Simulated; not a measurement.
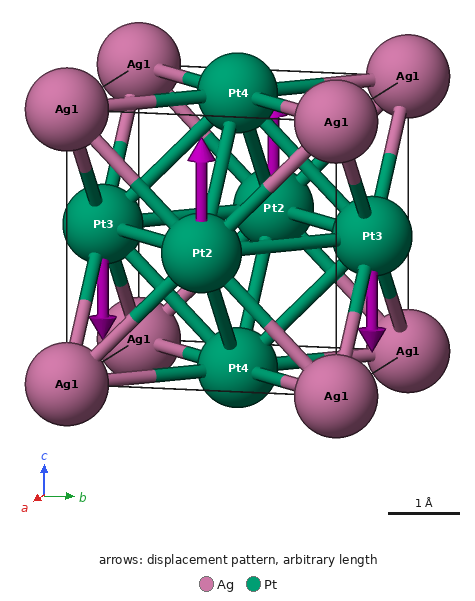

Lattice vibrations of crystalline AgPt$_{3}$ at 1.02 times its rest volume, at the zone centre. The optical levels lie at 119 (×3), 126 (×3), 199 (×3) cm⁻¹. One mode is drawn. Displacements are drawn as purple arrows; their common scale and sign are arbitrary. Style: ball-and-stick. Shown: the cell of the calculation, slightly off an axis.

Level of theory: DFT LDA, scalar-relativistic, plane waves, PAW. Set-up: plane-wave cutoff 420 eV; k-point mesh 12 × 12 × 12; occupations fermi dirac; smearing width 0.15 eV; no spin polarisation.

The frequencies depend somewhat on the k-mesh and the smearing.

**To which level does it belong?**

The level at 119 cm⁻¹. This is the T₂u mode (triply degenerate; one member of the set is drawn), the lowest optical level, silent by symmetry (neither infrared- nor Raman-active). The Ag atoms stay at rest; all motion is along c; atoms of one kind move against one another, with no net shift of their sublattice.

Cost: the LDA phonon run behind this needed 12 min (wall time) on one thread of Arm Neoverse V1, with a peak memory of 2.1 GiB. Launch command: `dft run input.yaml --threads 1 --pin off --max-ram 3072MiB --backend cpu --events-out ev --progress --plain --runs-dir out`. The host was shared with other jobs. The program was a development build.
